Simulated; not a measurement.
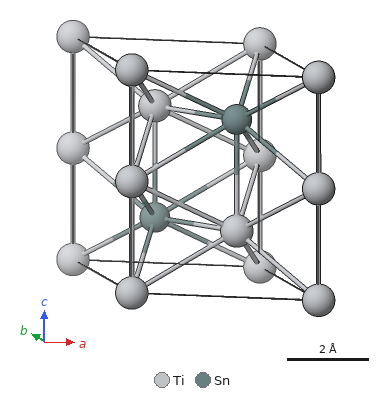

This ball-and-stick model is shown slightly off an axis. The lines enclose the conventional unit cell; boundary atoms appear with their images.

Sticks join Sn–Ti up to 3.19 Å, Ti–Ti up to 3.19 Å (cut-off distances).

Question: What is the chemical formula?

Answer: Ti₂Sn. The cell holds 4 Ti, 2 Sn, counting shared atoms by their share.

Question: Which of the Bravais lattices applies?

Answer: Primitive hexagonal.

Question: Identify the space group.

Answer: P6_3/mmc (No. 194), with Ti on 2d, Ti on 2a and Sn on 2c.

Question: Which textbook structure type do you recognise?

Answer: Ni₂In type.

Origin of the cell: a structure based on an entry of the Crystallography Open Database. It is drawn as it came out of a relaxation with DFT PBE, scalar-relativistic, plane waves, PAW.

The PBE cell relaxation behind this (6 atoms in its input) took 35 s on 2 threads of Arm Neoverse V1, with a peak memory of 0.47 GiB. The host was shared with other jobs. The program was a development build.
